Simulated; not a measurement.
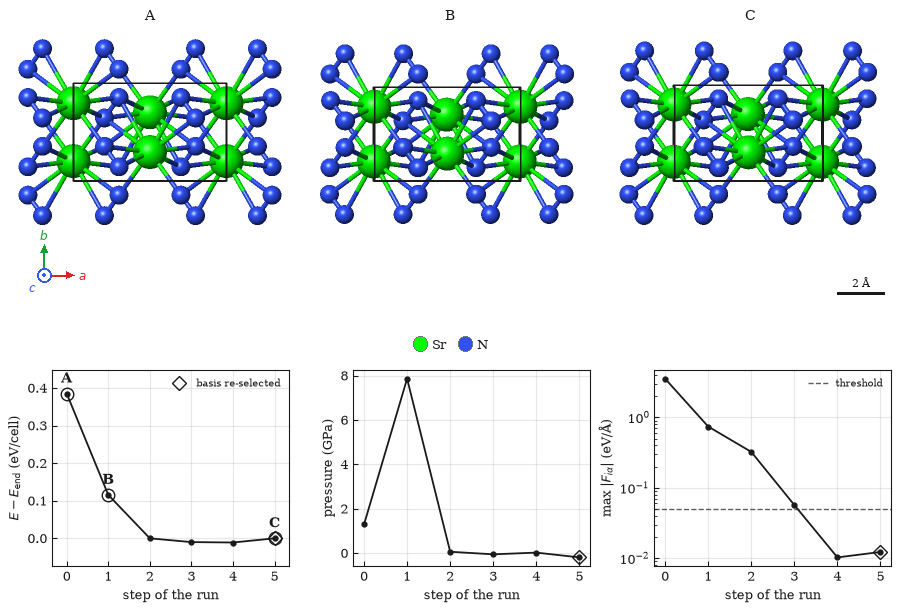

Frames of a relaxation of a crystal of SrN$_{2}$ (a generated structure, set up in C2/c) (coarse preliminary run), marked on the history of the run. Style: ball-and-stick. Shown: the conventional cell (2 times the calculation's cell), along the c axis. Lengths and directions refer to the drawn axes.

Case: Ba → Sr on all its sites, cell and atoms relaxed.

The calculation used DFT PBEsol, scalar-relativistic, plane waves, PAW.

Input
```yaml
crystal:
  lattice:
    - [3.3988464328, -2.0968515853, -0.0009187846]
    - [3.3988464328, 2.0968515853, -0.0009187846]
    - [-1.7627114065, 0.0, 6.673382728]
  atoms:
    - { symbol: Sr, position: [0.7963620357, 0.2036379643, 0.25] }
    - { symbol: Sr, position: [0.2036379643, 0.7963620357, 0.75] }
    - { symbol: "N", position: [0.152713857, 0.4426144178, 0.0453462546] }
    - { symbol: "N", position: [0.5573855822, 0.847286143, 0.4546537454] }
    - { symbol: "N", position: [0.847286143, 0.5573855822, 0.9546537454] }
    - { symbol: "N", position: [0.4426144178, 0.152713857, 0.5453462546] }
basis:
  ecutwfc: 420
kpoints:
  mp_grid: { grid: [6, 6, 4] }
hamiltonian:
  xc: pbesol
scf:
  occupations: { method: gaussian, width: 0.1 }
output:
  forces: true
  stress: true
  eigenvalues: true
relax:
  adjacent_minimum: "off"
  f_tol: 0.05
  max_steps: 60
  cell: { stress_tol: 0.5 }
```

Launched with:
```bash
dft run input.yaml --threads 1 --pin off --max-ram 2560MiB --backend cpu --events-out ev --progress --plain --runs-dir out
```

> What happens along the run?

The largest moves relative to the cell, 0.044 Å, are those of N3, N4, N5 and N6. N6 goes along [1 2 2]. Largest moves by element: N 0.044 Å, Sr 0.014 Å. Cell: a 6.798 → 6.581 Å (−3.2 %), b 4.194 → 4.103 Å (−2.2 %), c 6.902 → 6.804 Å (−1.4 %), β 104.8° → 104.2°. Volume −6.3 %. Among the contacts that change: Sr1–N3 2.759 → 2.671 Å, Sr1–N3 (another image) 2.514 → 2.435 Å, Sr1–N3 (another image) 2.895 → 2.829 Å, N3–N5 1.175 → 1.236 Å. Among the angles between lasting bonds that change: Sr2–N3–N5 75.5° → 72.6°, Sr2–N3–N5 79.1° → 77.0°. The space group stays C2/c (No. 15). The energy falls by 0.385 eV per cell of the calculation in 4 accepted moves (5 points after the start). Largest force component: 3.5 eV/Å at the start, 0.012 eV/Å at the end. Pressure: 1.29 GPa at the start and −0.20 GPa at the end. The SCF was repeated once at an unchanged geometry on a basis and grid sized afresh for the cell, which shifted the energy by 11.1 meV per cell of the calculation at most. Cost: 37 s on 1 thread of Arm Neoverse V2 (shared host), peak memory 0.39 GiB. From step 0 to 1: N atoms move most (0.06 Å), volume −11.8 %, energy −0.270 eV per cell of the calculation. From step 1 to 5: Sr atoms move most (0.03 Å), volume +6.2 %, energy −0.116 eV per cell of the calculation.
